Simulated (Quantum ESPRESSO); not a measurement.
## BaTiO3: optical-spectrum calculation (part 1 of 2)

BaTiO3 (5 atoms in the cell), computed with Kohn-Sham DFT of a periodic cell, LDA, spin-orbit coupling, PseudoDojo 0.4 FR PBE stringent, no spin polarisation (Quantum ESPRESSO 7.5).

The structure derives from an entry of the Crystallography Open Database.

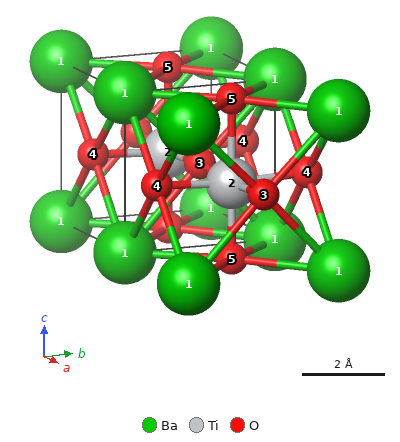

Figure 1. The structure (ball-and-stick view of the cell of the calculation, repeated 2 × 1 × 1, seen slightly off an axis; atoms are numbered from 1 in the order of the input).

### Input file
```
&CONTROL
  calculation = 'scf'
  prefix = 'pwscf'
  outdir = './tmp'
  pseudo_dir = './pseudo'
  tprnfor = .true.
  tstress = .true.
  disk_io = 'low'
  verbosity = 'high'
/
&SYSTEM
  space_group = 99
  A = 3.9998
  C = 4.018
  nat = 4
  ntyp = 3
  ecutwfc = 92
  nbnd = 89
  input_dft = 'pz'
  occupations = 'smearing'
  smearing = 'fd'
  degauss = 0.00367493
  noncolin = .true.
  lspinorb = .true.
  nosym = .true.
  noinv = .true.
/
&ELECTRONS
  conv_thr = 1d-09
  electron_maxstep = 120
  mixing_beta = 0.5
/
ATOMIC_SPECIES
Ba   137.3270 Ba.upf
Ti    47.8670 Ti.upf
O     15.9990 O.upf
ATOMIC_POSITIONS crystal_sg
Ba     0.0000000000    0.0000000000    0.0000000000
Ti     0.5000000000    0.5000000000    0.4900000000
O      0.0000000000    0.5000000000    0.5170000000
O      0.5000000000    0.5000000000    0.0190000000
K_POINTS automatic
2 2 2 0 0 0
```

### File epsilon.in
```
&INPUTPP
  prefix = 'pwscf'
  outdir = './tmp'
  calculation = 'eps'
/
&ENERGY_GRID
  smeartype = 'gauss'
  intersmear = 0.3
  intrasmear = 0
  wmin = 0
  wmax = 25
  nw = 251
/
```

Run as:
```bash
OMP_NUM_THREADS=1 pw.x -in pw.in > pw.out
OMP_NUM_THREADS=1 epsilon.x -in epsilon.in > epsilon.out
```

### Log
```
This program is part of the open-source Quantum ESPRESSO suite
     for quantum simulation of materials; please cite
         "P. Giannozzi et al., J. Phys.:Condens. Matter 21 395502 (2009);
         "P. Giannozzi et al., J. Phys.:Condens. Matter 29 465901 (2017);
         "P. Giannozzi et al., J. Chem. Phys. 152 154105 (2020);
          URL
     in publications or presentations arising from this work. More details at

     IMPORTANT: XC functional enforced from input :
     Exchange-correlation= PZ
                           (   1   1   0   0   0   0   0)
     Any further DFT definition will be discarded
     Please, verify this is what you really want

     G-vector sticks info
     --------------------
     sticks:   dense  smooth     PW     G-vecs:    dense   smooth      PW
     Sum        1669    1669    489                51763    51763    8073

     Using Slab Decomposition

     bravais-lattice index     =            6
     lattice parameter (alat)  =       7.5585  a.u.
     unit-cell volume          =     433.7935 (a.u.)^3
     number of atoms/cell      =            5
     number of atomic types    =            3
     number of electrons       =        40.00
     number of Kohn-Sham states=           89
     kinetic-energy cutoff     =      92.0000  Ry
     charge density cutoff     =     368.0000  Ry
     scf convergence threshold =      1.0E-09
     mixing beta               =       0.5000
     number of iterations used =            8  plain     mixing
     Exchange-correlation= PZ
                           (   1   1   0   0   0   0   0)
     Non magnetic calculation with spin-orbit

     celldm(1)=   7.558527  celldm(2)=   0.000000  celldm(3)=   1.004550
     celldm(4)=   0.000000  celldm(5)=   0.000000  celldm(6)=   0.000000

     crystal axes: (cart. coord. in units of alat)
               a(1) = (   1.000000   0.000000   0.000000 )
               a(2) = (   0.000000   1.000000   0.000000 )
               a(3) = (   0.000000   0.000000   1.004550 )

     reciprocal axes: (cart. coord. in units 2 pi/alat)
               b(1) = (  1.000000  0.000000  0.000000 )
               b(2) = (  0.000000  1.000000  0.000000 )
               b(3) = (  0.000000  0.000000  0.995470 )

     PseudoPot. # 1 for Ba read from file:
     Ba.upf
     Pseudo is Norm-conserving + core correction, Zval = 10.0
     Generated using ONCVPSP code by D. R. Hamann
     Using radial grid of 1958 points, 10 beta functions with:
                l(1) =   0
                l(2) =   0
                l(3) =   1
                l(4) =   1
                l(5) =   1
                l(6) =   1
                l(7) =   2
                l(8) =   2
                l(9) =   2
               l(10) =   2

     PseudoPot. # 2 for Ti read from file:
     Ti.upf
     Pseudo is Norm-conserving + core correction, Zval = 12.0
     Generated using ONCVPSP code by D. R. Hamann
     Using radial grid of 1586 points, 10 beta functions with:
                l(1) =   0
                l(2) =   0
                l(3) =   1
                l(4) =   1
                l(5) =   1
                l(6) =   1
                l(7) =   2
                l(8) =   2
                l(9) =   2
               l(10) =   2

     PseudoPot. # 3 for O  read from file:
     O.upf
     Pseudo is Norm-conserving + core correction, Zval =  6.0
     Generated using ONCVPSP code by D. R. Hamann
     Using radial grid of  936 points,  8 beta functions with:
                l(1) =   0
                l(2) =   0
                l(3) =   1
                l(4) =   1
                l(5) =   1
                l(6) =   1
                l(7) =   2
                l(8) =   2

     atomic species   valence    mass     pseudopotential
     Ba               10.00   137.32700     Ba( 1.00)
     Ti               12.00    47.86700     Ti( 1.00)
     O                 6.00    15.99900     O ( 1.00)

     No symmetry found

                                    s                        frac. trans.

      isym =  1     identity

 cryst.   s( 1) = (     1          0          0      )
                  (     0          1          0      )
                  (     0          0          1      )

 cart.    s( 1) = (  1.0000000  0.0000000  0.0000000 )
                  (  0.0000000  1.0000000  0.0000000 )
                  (  0.0000000  0.0000000  1.0000000 )

     double point group C_1 (1)
     there are  2 classes and  1 irreducible representations
     the character table:

       E     -E

G_2    1.00 -1.00

     the symmetry operations in each class and the name of the first element:

     E             1
          identity
     -E           -1
          identity E

   Cartesian axes

     site n.     atom                  positions (alat units)
         1        Ba     tau(   1) = (   0.0000000   0.0000000   0.0000000  )
         2        Ti     tau(   2) = (   0.5000000   0.5000000   0.4922296  )
         3        O      tau(   3) = (   0.0000000   0.5000000   0.5193525  )
         4        O      tau(   4) = (   0.5000000   0.0000000   0.5193525  )
         5        O      tau(   5) = (   0.5000000   0.5000000   0.0190865  )

   Crystallographic axes

     site n.     atom                  positions (cryst. coord.)
         1        Ba     tau(   1) = (  0.0000000  0.0000000  0.0000000  )
         2        Ti     tau(   2) = (  0.5000000  0.5000000  0.4900000  )
         3        O      tau(   3) = (  0.0000000  0.5000000  0.5170000  )
         4        O      tau(   4) = (  0.5000000  0.0000000  0.5170000  )
         5        O      tau(   5) = (  0.5000000  0.5000000  0.0190000  )

     number of k points=     8  Fermi-Dirac smearing, width (Ry)=  0.0037
                       cart. coord. in units 2pi/alat
        k(    1) = (   0.0000000   0.0000000   0.0000000), wk =   0.1250000
        k(    2) = (   0.0000000   0.0000000  -0.4977352), wk =   0.1250000
        k(    3) = (   0.0000000  -0.5000000   0.0000000), wk =   0.1250000
        k(    4) = (   0.0000000  -0.5000000  -0.4977352), wk =   0.1250000
        k(    5) = (  -0.5000000   0.0000000   0.0000000), wk =   0.1250000
        k(    6) = (  -0.5000000   0.0000000  -0.4977352), wk =   0.1250000
        k(    7) = (  -0.5000000  -0.5000000   0.0000000), wk =   0.1250000
        k(    8) = (  -0.5000000  -0.5000000  -0.4977352), wk =   0.1250000

                       cryst. coord.
        k(    1) = (   0.0000000   0.0000000   0.0000000), wk =   0.1250000
        k(    2) = (   0.0000000   0.0000000  -0.5000000), wk =   0.1250000
        k(    3) = (   0.0000000  -0.5000000   0.0000000), wk =   0.1250000
        k(    4) = (   0.0000000  -0.5000000  -0.5000000), wk =   0.1250000
        k(    5) = (  -0.5000000   0.0000000   0.0000000), wk =   0.1250000
        k(    6) = (  -0.5000000   0.0000000  -0.5000000), wk =   0.1250000
        k(    7) = (  -0.5000000  -0.5000000   0.0000000), wk =   0.1250000
        k(    8) = (  -0.5000000  -0.5000000  -0.5000000), wk =   0.1250000

     Dense  grid:    51763 G-vectors     FFT dimensions: (  48,  48,  48)

     Initial potential from superposition of free atoms

     starting charge      39.9818, renormalised to      40.0000
     Starting wfcs are   54 randomized atomic wfcs +   35 random wfcs

     Self-consistent Calculation

     iteration #  1     ecut=    92.00 Ry     beta= 0.50
     Davidson diagonalization with overlap

---- Real-time Memory Report at c_bands before calling an iterative solver
           237 MiB given to the printing process from OS
           221 MiB allocation reported by mallinfo(arena+hblkhd)
------------------
     ethr =  1.00E-02,  avg # of iterations =  7.9

     total energy              =    -273.43588299 Ry
     estimated scf accuracy    <       1.64001229 Ry

     iteration #  2     ecut=    92.00 Ry     beta= 0.50
     Davidson diagonalization with overlap

---- Real-time Memory Report at c_bands before calling an iterative solver
           301 MiB given to the printing process from OS
           285 MiB allocation reported by mallinfo(arena+hblkhd)
------------------
     ethr =  4.10E-03,  avg # of iterations =  2.0

     total energy              =    -272.86019735 Ry
     estimated scf accuracy    <       6.62683869 Ry

     iteration #  3     ecut=    92.00 Ry     beta= 0.50
     Davidson diagonalization with overlap

---- Real-time Memory Report at c_bands before calling an iterative solver
           327 MiB given to the printing process from OS
           291 MiB allocation reported by mallinfo(arena+hblkhd)
------------------
     ethr =  4.10E-03,  avg # of iterations =  1.6

     total energy              =    -274.11779103 Ry
     estimated scf accuracy    <       0.35237025 Ry

     iteration #  4     ecut=    92.00 Ry     beta= 0.50
     Davidson diagonalization with overlap

---- Real-time Memory Report at c_bands before calling an iterative solver
           334 MiB given to the printing process from OS
           297 MiB allocation reported by mallinfo(arena+hblkhd)
------------------
     ethr =  8.81E-04,  avg # of iterations =  1.8

     total energy              =    -274.05884286 Ry
     estimated scf accuracy    <       0.16127973 Ry

     iteration #  5     ecut=    92.00 Ry     beta= 0.50
     Davidson diagonalization with overlap

---- Real-time Memory Report at c_bands before calling an iterative solver
           340 MiB given to the printing process from OS
           303 MiB allocation reported by mallinfo(arena+hblkhd)
------------------
     ethr =  4.03E-04,  avg # of iterations =  2.2

     total energy              =    -274.08660036 Ry
     estimated scf accuracy    <       0.00123678 Ry

     iteration #  6     ecut=    92.00 Ry     beta= 0.50
     Davidson diagonalization with overlap

---- Real-time Memory Report at c_bands before calling an iterative solver
           346 MiB given to the printing process from OS
           310 MiB allocation reported by mallinfo(arena+hblkhd)
------------------
     ethr =  3.09E-06,  avg # of iterations =  7.4

     total energy              =    -274.08664820 Ry
     estimated scf accuracy    <       0.00033468 Ry

     iteration #  7     ecut=    92.00 Ry     beta= 0.50
     Davidson diagonalization with overlap

---- Real-time Memory Report at c_bands before calling an iterative solver
           353 MiB given to the printing process from OS
           316 MiB allocation reported by mallinfo(arena+hblkhd)
------------------
     ethr =  8.37E-07,  avg # of iterations =  1.0

     total energy              =    -274.08671189 Ry
     estimated scf accuracy    <       0.00003477 Ry

     iteration #  8     ecut=    92.00 Ry     beta= 0.50
     Davidson diagonalization with overlap

---- Real-time Memory Report at c_bands before calling an iterative solver
           359 MiB given to the printing process from OS
           322 MiB allocation reported by mallinfo(arena+hblkhd)
------------------
     ethr =  8.69E-08,  avg # of iterations =  1.1

     total energy              =    -274.08671476 Ry
     estimated scf accuracy    <       0.00000450 Ry

     iteration #  9     ecut=    92.00 Ry     beta= 0.50
     Davidson diagonalization with overlap

---- Real-time Memory Report at c_bands before calling an iterative solver
           365 MiB given to the printing process from OS
           329 MiB allocation reported by mallinfo(arena+hblkhd)
------------------
     ethr =  1.13E-08,  avg # of iterations =  1.0

     total energy              =    -274.08671424 Ry
     estimated scf accuracy    <       0.00000172 Ry

     iteration # 10     ecut=    92.00 Ry     beta= 0.50
     Davidson diagonalization with overlap

---- Real-time Memory Report at c_bands before calling an iterative solver
           372 MiB given to the printing process from OS
           335 MiB allocation reported by mallinfo(arena+hblkhd)
------------------
     ethr =  4.31E-09,  avg # of iterations =  1.0

     total energy              =    -274.08671456 Ry
     estimated scf accuracy    <       0.00000003 Ry

     iteration # 11     ecut=    92.00 Ry     beta= 0.50
     Davidson diagonalization with overlap

---- Real-time Memory Report at c_bands before calling an iterative solver
           378 MiB given to the printing process from OS
           335 MiB allocation reported by mallinfo(arena+hblkhd)
------------------
     ethr =  7.72E-11,  avg # of iterations =  2.0

     total energy              =    -274.08671456 Ry
     estimated scf accuracy    <          1.6E-09 Ry

     iteration # 12     ecut=    92.00 Ry     beta= 0.50
     Davidson diagonalization with overlap

---- Real-time Memory Report at c_bands before calling an iterative solver
           378 MiB given to the printing process from OS
           335 MiB allocation reported by mallinfo(arena+hblkhd)
------------------
     ethr =  3.91E-12,  avg # of iterations =  2.0

     End of self-consistent calculation

          k = 0.0000 0.0000 0.0000 (  6483 PWs)   bands (ev):

   -46.3398 -46.3398 -23.0863 -23.0863 -22.4349 -22.4349 -22.4321 -22.4321
   -14.3301 -14.3301  -6.6192  -6.6192  -5.9619  -5.9619  -5.9053  -5.9053
    -0.9414  -0.9414   0.9274   0.9274   0.9286   0.9286   7.7055   7.7055
     7.9418   7.9418   7.9443   7.9443   8.9391   8.9391   8.9516   8.9516
     9.0445   9.0445   9.8601   9.8601   9.9975   9.9975   9.9999   9.9999
    11.7416  11.7416  11.9823  11.9823  12.0058  12.0058  14.0966  14.0966
    14.2099  14.2099  14.9714  14.9714  15.0396  15.0396  17.2236  17.2236
    18.6049  18.6049  18.6081  18.6081  18.7268  18.7268  24.4363  24.4363
    26.4548  26.4548  26.6739  26.6739  26.7562  26.7562  28.2976  28.2976
    29.6231  29.6231  29.6241  29.6241  29.6335  29.6335  30.8427  30.8427
    30.8722  30.8722  30.9093  30.9093  33.1692  33.1692  33.3242  33.3242
    34.9137

     occupation numbers
     1.0000   1.0000   1.0000   1.0000   1.0000   1.0000   1.0000   1.0000
     1.0000   1.0000   1.0000   1.0000   1.0000   1.0000   1.0000   1.0000
     1.0000   1.0000   1.0000   1.0000   1.0000   1.0000   1.0000   1.0000
     1.0000   1.0000   1.0000   1.0000   1.0000   1.0000   1.0000   1.0000
     1.0000   1.0000   1.0000   1.0000   1.0000   1.0000   1.0000   1.0000
     0.0000   0.0000   0.0000   0.0000   0.0000   0.0000   0.0000   0.0000
     0.0000   0.0000   0.0000   0.0000   0.0000   0.0000   0.0000   0.0000
     0.0000   0.0000   0.0000   0.0000   0.0000   0.0000   0.0000   0.0000
     0.0000   0.0000   0.0000   0.0000   0.0000   0.0000   0.0000   0.0000
     0.0000   0.0000   0.0000   0.0000   0.0000   0.0000   0.0000   0.0000
     0.0000   0.0000   0.0000   0.0000   0.0000   0.0000   0.0000   0.0000
     0.0000

          k = 0.0000 0.0000-0.4977 (  6480 PWs)   bands (ev):

   -46.3388 -46.3388 -23.1019 -23.1019 -22.4689 -22.4689 -22.4300 -22.4300
   -14.2026 -14.2026  -6.8534  -6.8534  -5.8695  -5.8695  -5.6815  -5.6815
    -0.7138  -0.7138   1.1287   1.1287   1.3173   1.3173   6.0646   6.0646
     7.3436   7.3436   7.3597   7.3597   8.1395   8.1395   8.2017   8.2017
     8.2252   8.2252   8.2708   8.2708   9.5000   9.5000   9.5377   9.5377
    11.8945  11.8945  13.6453  13.6453  13.6700  13.6700  14.0981  14.0981
    16.1744  16.1744  17.0958  17.0958  17.5974  17.5974  18.2714  18.2714
    19.7679  19.7679  19.8362  19.8362  21.4437  21.4437  22.9326  22.9326
    23.3413  23.3413  26.5180  26.5180  26.7795  26.7795  27.1096  27.1096
    27.3461  27.3461  28.6993  28.6993  28.7861  28.7861  30.0449  30.0449
    30.2117  30.2117  30.2431  30.2431  31.7720  31.7720  33.6969  33.6969
    34.6077

     occupation numbers
     1.0000   1.0000   1.0000   1.0000   1.0000   1.0000   1.0000   1.0000
     1.0000   1.0000   1.0000   1.0000   1.0000   1.0000   1.0000   1.0000
     1.0000   1.0000   1.0000   1.0000   1.0000   1.0000   1.0000   1.0000
     1.0000   1.0000   1.0000   1.0000   1.0000   1.0000   1.0000   1.0000
     1.0000   1.0000   1.0000   1.0000   1.0000   1.0000   1.0000   1.0000
     0.0000   0.0000   0.0000   0.0000   0.0000   0.0000   0.0000   0.0000
     0.0000   0.0000   0.0000   0.0000   0.0000   0.0000   0.0000   0.0000
     0.0000   0.0000   0.0000   0.0000   0.0000   0.0000   0.0000   0.0000
     0.0000   0.0000   0.0000   0.0000   0.0000   0.0000   0.0000   0.0000
     0.0000   0.0000   0.0000   0.0000   0.0000   0.0000   0.0000   0.0000
     0.0000   0.0000   0.0000   0.0000   0.0000   0.0000   0.0000   0.0000
     0.0000

          k = 0.0000-0.5000 0.0000 (  6468 PWs)   bands (ev):
```

Timing: the Quantum ESPRESSO run behind this (5 atoms in its input) took 3.5 min (wall time) on one thread of Arm Neoverse V1. The host was shared with other jobs, which can slow a run.
